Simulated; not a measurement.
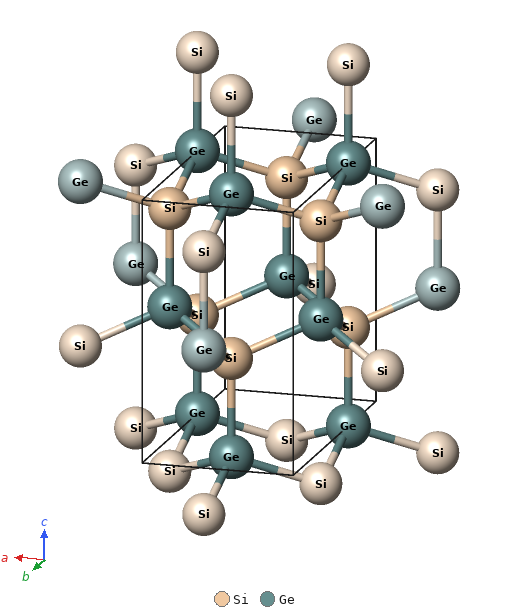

An orthographic ball-and-stick view of the structure, from a general direction. The edges of the conventional unit cell are marked. Bonded atoms from the next cells complete the picture, in fainter colours.

SiGe, space group Cmc2_1 (No. 36), a = 3.73 Å, b = 6.76 Å, c = 6.45 Å, α = 90.00°, β = 90.00°, γ = 90.00°.

Calculation details: DFT r2SCAN, scalar-relativistic, plane waves, PAW; E_cut = 500 eV, k-points about 0.24 Å⁻¹ apart, Gaussian smearing of 0.05 eV, no spin polarisation.

> Metal or not?

A semiconductor at this level, with a gap of 0.40 eV on the k-mesh (the true edges may lie between mesh points, so the gap can be somewhat smaller).

> Which way would the volume go on relaxing?

The computed pressure is 4.6 GPa (compressed: it would expand). The stress isn't hydrostatic: its largest component is 10.9 GPa in size.

Source of the structure: a structure listed in the Materials Project. The cell was then strained or its atoms displaced on purpose. It went into a calculation with the program.

At this level of theory the run's own cell isn't at rest (compressed, at 5 GPa), so its distances can differ from those at equilibrium, the more so the softer the solid.

Time and hardware: the r2SCAN single point behind this (4 atoms in its input) needed 68 s (wall time) on one thread of Intel Xeon at 2.5 GHz (Skylake/Cascade Lake), with a peak memory of 0.64 GiB. Command: `dft run input.yaml --threads 1 --pin off --max-ram 2560MiB --backend cpu --events-out ev --progress --plain --runs-dir out`. The host was shared with other jobs. The program was a development build.
